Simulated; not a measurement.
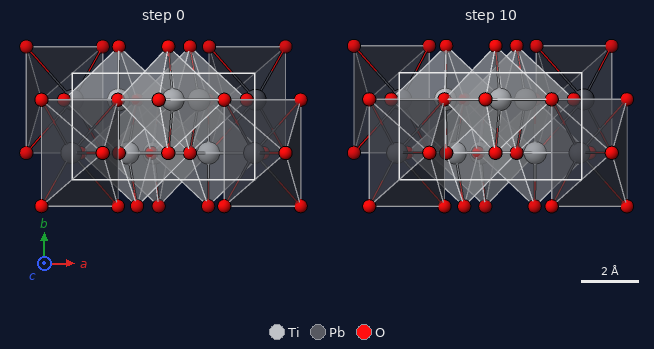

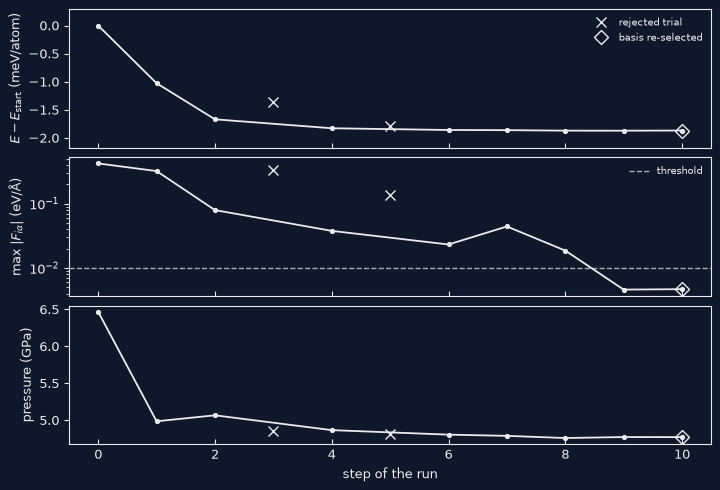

First and last geometry of a relaxation of a crystal of Ti$_{3}$PbO$_{7}$ (set up in P2_1/m), with the history of the run. A polyhedral model of the cell of the calculation, seen along the c axis.

Case: volume × 0.97, shape and atoms relaxed.

Method: DFT r2SCAN, scalar-relativistic, plane waves, PAW. Settings: plane-wave cutoff 500 eV; k-point mesh 4 × 8 × 4; occupations gaussian; smearing width 0.02 eV; no spin polarisation; cell relaxed at fixed volume; force threshold 0.01 eV/Å; at most 30 steps.

Read the history and describe the run.

Answer. It converged. After 7 accepted moves (10 points after the start) the energy has fallen by 1.9 meV per atom. Largest force component: 0.42 eV/Å at the start, 0.0047 eV/Å at the end. The pressure goes from 6.47 to 4.77 GPa. The line search rejected the trial steps at points 3, 5 of the run, counted from 0. The SCF was repeated once at an unchanged geometry on a basis and grid sized afresh for the cell, which shifted the energy by less than 0.05 meV per atom at most. The largest moves relative to the cell, 0.051 Å, are those of Pb atoms. Largest moves by element: Pb 0.051 Å, O 0.042 Å, Ti 0.023 Å. The drawn cell changes at constant volume: a 6.541 → 6.528 Å (−0.2 %), b 3.767 → 3.788 Å (+0.6 %), c 10.647 → 10.608 Å (−0.4 %). Near-neighbour distances that change, for instance: O–Ti 2.275 → 2.256 Å, O–Ti 2.082 → 2.099 Å, O–Ti 2.016 → 2.032 Å, O–Pb 2.557 → 2.570 Å. Bond angles that change, for instance: O–Pb–O 160.0° → 156.8°, Ti–O–Pb 111.7° → 109.7°. The space group stays P2_1/m (No. 11).

```csv
step,"E − E(0), meV/atom","largest force component, eV/Å","pressure, GPa",note
0,0.00,0.4222,6.47,
1,-1.03,0.3215,4.99,
2,-1.67,0.0795,5.07,
3,-1.36,0.3385,4.85,rejected
4,-1.83,0.0378,4.87,
5,-1.78,0.1344,4.81,rejected
6,-1.86,0.0232,4.80,
7,-1.86,0.0442,4.79,
8,-1.87,0.0186,4.76,
9,-1.87,0.0046,4.77,
10,-1.87,0.0047,4.77,"same geometry, new basis"
```

The r2SCAN fixed-volume relaxation behind this (22 atoms in its input) took 6 min (wall time) on 4 threads of virtual AMD Turin (Zen 5), with a peak memory of 2.5 GiB. The command was `dft run input.yaml --threads 4 --pin off --max-ram 10240MiB --backend cpu --events-out ev --progress --plain --runs-dir out`. The host was shared, and the program was a development build.
